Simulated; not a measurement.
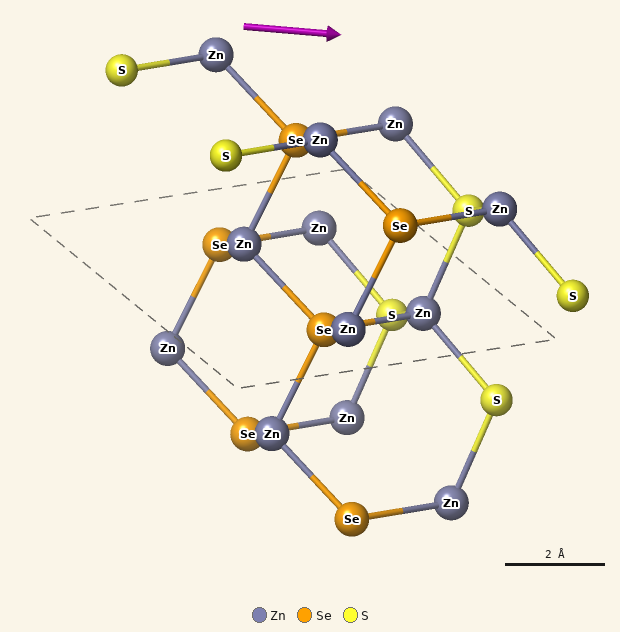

Energy scan for a crystal of Zn2SeS (R3m), in which the crystal above a cut along the (0 1 −1) plane of the conventional cell (between a plane of Se below and one of Zn above, 1.26 Å apart) is slid rigidly by fractions of an in-plane lattice vector 8.69 Å long (a generalised stacking fault). One cut stands in each cell, which starts 9.9 Å high; nothing is relaxed, and the dashed outline marks the cut, the arrow on top the direction of slip. The picture shows the perfect crystal around the cut (dashed). Style: ball-and-stick. Shown: the layers on both sides of the cut, obliquely from above.

Computed with DFT PBEsol, scalar-relativistic, plane waves, PAW. (plane-wave cutoff 420 eV; k-point mesh 7 × 4 × 3; occupations gaussian; smearing width 0.05 eV; no spin polarisation). Energies (free energies at the smearing named) are counted from the relaxed crystal.

Input
```yaml
crystal:
  lattice:
    - [1.9419996877, -3.3636421273, 0.0]
    - [1.9419996877, -1.1212140424, -6.3505966865]
    - [9.7099984383, 3.3636421273, 0.0]
  atoms:
    - { symbol: Zn, position: [0.0052162788, 0.9882633728, 0.0013040697] }
    - { symbol: Zn, position: [0.3385496121, 0.9882633728, 0.334637403] }
    - { symbol: Zn, position: [0.6718829454, 0.9882633728, 0.6679707364] }
    - { symbol: Zn, position: [0.6616983288, 0.5111787603, 0.1654245822] }
    - { symbol: Zn, position: [0.9950316621, 0.5111787603, 0.4987579155] }
    - { symbol: Zn, position: [0.3283649954, 0.5111787603, 0.8320912489] }
    - { symbol: Se, position: [0.8324675183, 0.1269480838, 0.2081168796] }
    - { symbol: Se, position: [0.1658008516, 0.1269480838, 0.5414502129] }
    - { symbol: Se, position: [0.499134185, 0.1269480838, 0.8747835462] }
    - { symbol: S, position: [0.1672832075, 0.6236127831, 0.0418208019] }
    - { symbol: S, position: [0.5006165408, 0.6236127831, 0.3751541352] }
    - { symbol: S, position: [0.8339498742, 0.6236127831, 0.7084874685] }
basis:
  ecutwfc: 420
kpoints:
  mp_grid: { grid: [7, 4, 3] }
hamiltonian:
  xc: pbesol
scf:
  occupations: { method: gaussian, width: 0.05 }
output:
  forces: true
  stress: true
  eigenvalues: true
```

Command:
```bash
dft run input.yaml --threads 2 --pin off --max-ram 5120MiB --backend cpu --events-out ev --progress --plain --runs-dir out
```

Predict the energy profile (the slip: 0.000, 0.167, 0.333, 0.500, 0.667, 1.000).

Answer.
| slip (fraction of the lattice vector) | γ (mJ/m²) |
| --- | --- |
| 0.000 | 0 |
| 0.167 | 5777 |
| 0.333 | 6451 |
| 0.500 | 3853 |
| 0.667 | 2512 |
| 1.000 | 0 |

Points that are alike by symmetry were computed once.

The curve starts and ends at zero, since a full lattice vector restores the crystal. Its highest computed point is 6451 mJ/m² at slip 0.333. The points are too sparse to place its extrema closely. Relaxation across the fault would lower the values. The band gap on the mesh, 1.43 eV in the reference, closes at 0.667.

Timing: 5 of the runs behind this (PBEsol single point; inputs of 12 atoms) needed 36 to 42 s of wall time each (median 39 s), on 2 threads of AMD EPYC 7B13 (Zen 3). The hosts were shared, so the times are rough. The program was a development build.
